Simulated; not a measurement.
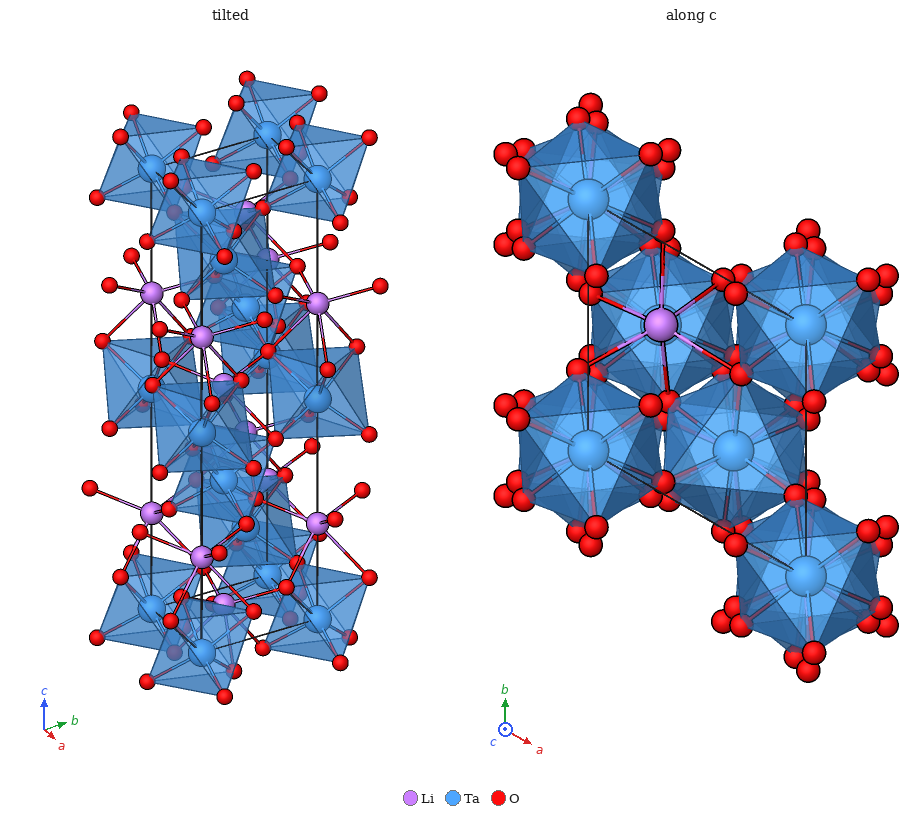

This polyhedral model is shown slightly off an axis and along the c axis. The lines enclose the conventional unit cell; boundary atoms appear with their images. Some neighbours outside the box are added. Cell: a = 5.14 Å, b = 5.14 Å, c = 13.80 Å, α = 90.00°, β = 90.00°, γ = 120.00°.

The cell started as a measured structure from the Crystallography Open Database. Earlier steps of the study may have refined or changed the cell and positions. It was run through an electronic-structure code as a DFT input.

> Give a description of the structure.

The material is LiTaO3. It belongs to space group R3c (No. 161) and has a rhombohedral (trigonal R) lattice. It has 30 atoms to the cell (6 Li, 6 Ta, 18 O). The polyhedra are TaO6 octahedra; they share corners. Each Li atom is coordinated by six O at about 2.0 to 2.3 Å. Ta is coordinated by six O in a distorted octahedral arrangement at about 1.9 to 2.1 Å. O is coordinated by two Li and two Ta (about 2.0 to 2.3 Å to Li, 1.9 to 2.1 Å to Ta). The bonds build a three-dimensional framework.

Results below were computed with an electronic-structure code, DFT r2SCAN, scalar-relativistic, plane waves, PAW; the settings were a basis cut at 500 eV, k-points about 0.25 Å⁻¹ apart, Gaussian smearing of 0.02 eV, no spin polarisation.

> What is the electronic character?

An insulator at this level, with a gap of 4.36 eV, indirect.

> What does a Bader analysis give?

Li +0.91 e; Ta +3.04 e; O -1.32 e.

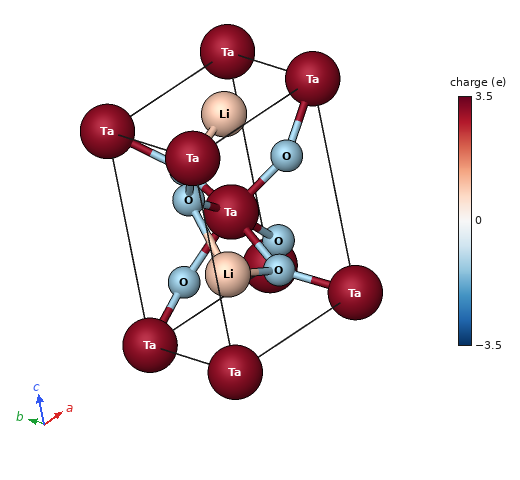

The atoms coloured by those charges. The run's cell of 10 atoms is drawn in a reduced setting, so axes and origin can differ from the first picture.

> Are forces and stress small enough to call this relaxed?

Yes. All forces vanish to within 0.01 eV/Å. The pressure is 0.0 GPa, close to zero.

Time and hardware: the r2SCAN single point behind this (10 atoms in its input) took 2.2 min (wall time) on 2 threads of Intel Xeon Platinum 8223CL (Skylake/Cascade Lake), with a peak memory of 0.93 GiB. The command was `dft run input.yaml --threads 2 --pin off --max-ram 5120MiB --backend cpu --events-out ev --progress --plain --runs-dir out`. The host was shared with other jobs. The program was a development build.
